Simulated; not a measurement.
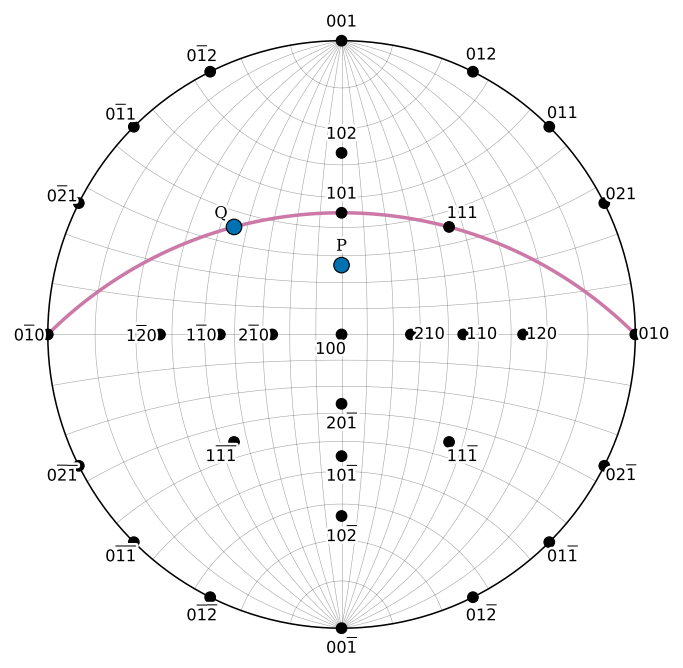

Stereographic projection of plane normals (upper hemisphere) centred on (1 0 0). Crystal: MgSe, the end point of a relaxation (final pressure about 50 GPa) with DFT PBE, scalar-relativistic, plane waves, PAW. All values are computed from the atomic coordinates in the standard setting (tolerance 0.002 Å).

a = 5.162 Å, b = 5.162 Å, c = 5.162 Å, α = 90.00°, β = 90.00°, γ = 90.00°.

> Index the poles marked P, Q.

P is (2 0 1), 26.6° from the centre; Q is (1 −1 1), 54.7° from the centre.

> Which zone does the coloured great circle trace?

The zone [1 0 −1]: its poles satisfy h − l = 0.

> What is the angle between the normals of (1 −1 0) and (1 0 2), and what are their d_hkl = 1/|g|?

71.6°; d = 3.650 Å and 2.308 Å.

The PBE cell relaxation behind this (2 atoms in its input) took 36 s of wall time on one thread of Arm Neoverse N1, with a peak memory of 0.39 GiB. The host was shared, and the program was a development build.
